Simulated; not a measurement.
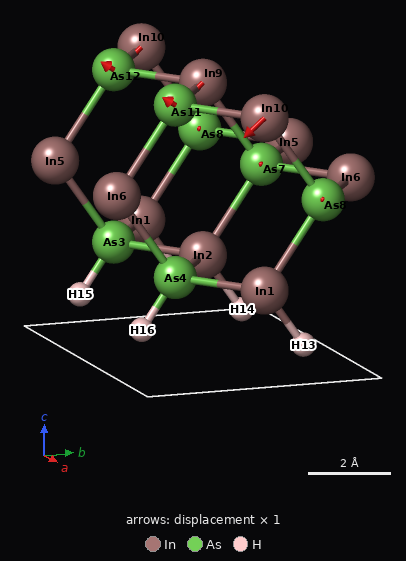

This is a constrained relaxation of a slab of composition In$_{3}$As$_{3}$H$_{2}$ (cut from the F-43m phase). The starting structure is drawn; red arrows show the displacements, at their true length.

A ball-and-stick model of the cell of the calculation, outlined in the plane, without the vacuum (origin shifted), seen slightly off an axis.

Case: clean slab, lower planes held. The slab is the (1 1 0) face of InAs. 4 atoms are held fixed.

These are results of DFT PBE+D3(BJ), scalar-relativistic, plane waves, PAW, not measurements.

Input file:
```yaml
crystal:
  lattice:
    - [8.6438581911, 0.0, 0.0]
    - [0.0, 6.1121307426, 0.0]
    - [0.0, 0.0, 21.7507981122]
  atoms:
    - { symbol: In, position: [0.25, 0.5, 0.4334953121] }
    - { symbol: In, position: [0.75, 0.5, 0.4334953121] }
    - { symbol: As, position: [0.5, 0.25, 0.4334953121] }
    - { symbol: As, position: [0.0, 0.25, 0.4334953121] }
    - { symbol: In, position: [0.5, 0.0, 0.5328463583] }
    - { symbol: In, position: [0.0, 0.0, 0.5328463583] }
    - { symbol: As, position: [0.75, 0.75, 0.5328463583] }
    - { symbol: As, position: [0.25, 0.75, 0.5328463583] }
    - { symbol: In, position: [0.75, 0.5, 0.6321974045] }
    - { symbol: In, position: [0.25, 0.5, 0.6321974045] }
    - { symbol: As, position: [0.0, 0.25, 0.6321974045] }
    - { symbol: As, position: [0.5, 0.25, 0.6321974045] }
    - { symbol: H, position: [0.25, 0.6653045417, 0.3678025955] }
    - { symbol: H, position: [0.75, 0.6653045417, 0.3678025955] }
    - { symbol: H, position: [0.5, 0.1064211981, 0.3764364954] }
    - { symbol: H, position: [0.0, 0.1064211981, 0.3764364954] }
basis:
  ecutwfc: 420
kpoints:
  mp_grid: { grid: [2, 3, 1] }
hamiltonian:
  xc: pbe
  dispersion: d3bj
scf:
  occupations: { method: gaussian, width: 0.1 }
output:
  forces: true
  eigenvalues: true
  write_density: true
  write_potential: true
  elf: true
  volumetric_format: npy
relax:
  adjacent_minimum: "off"
  f_tol: 0.03
  max_steps: 70
  constraints: [{ sites: [0, 1, 2, 3] }]
efield:
  axis: 3
  dipole_correction: true
  ramp_width: 0.04
```

Launched with:
```bash
dft run input.yaml --threads 4 --pin off --max-ram 10240MiB --backend cpu --events-out ev --progress --plain --runs-dir out
```

### Which element moves most?

Indium: up to 0.72 Å, against 0.42 Å for arsenic.

### Describe the change and its energy.

The largest moves, 0.72 Å, are those of In9 and In10. In9 goes at 50° to the normal (−c side). By element the largest moves are In 0.72 Å, As 0.42 Å, H 0.04 Å. The cell doesn't change. Some distances before and after: As3–In5 2.647 → 2.690 Å, As7–In9 2.647 → 2.610 Å, In5–As12 2.647 → 2.676 Å, In10–As11 2.647 → 2.626 Å. Among the angles between lasting bonds that change: In6–As11–In9 109.5° → 89.9°, As8–In10–As11 109.5° → 123.8°, In1–As8–In10 109.5° → 96.2°. The energy falls by 1.275 eV per cell of the calculation in 5 geometry steps. The largest force component left free by the constraints goes from 1.1 to 0.026 eV/Å.

A run of the PBE+D3(BJ) relaxation behind this (16 atoms in its input) needed 2.3 min on 4 threads of AMD EPYC 7R43 (Zen 3), with a peak memory of 2.1 GiB. The host was shared, and the program was a development build.
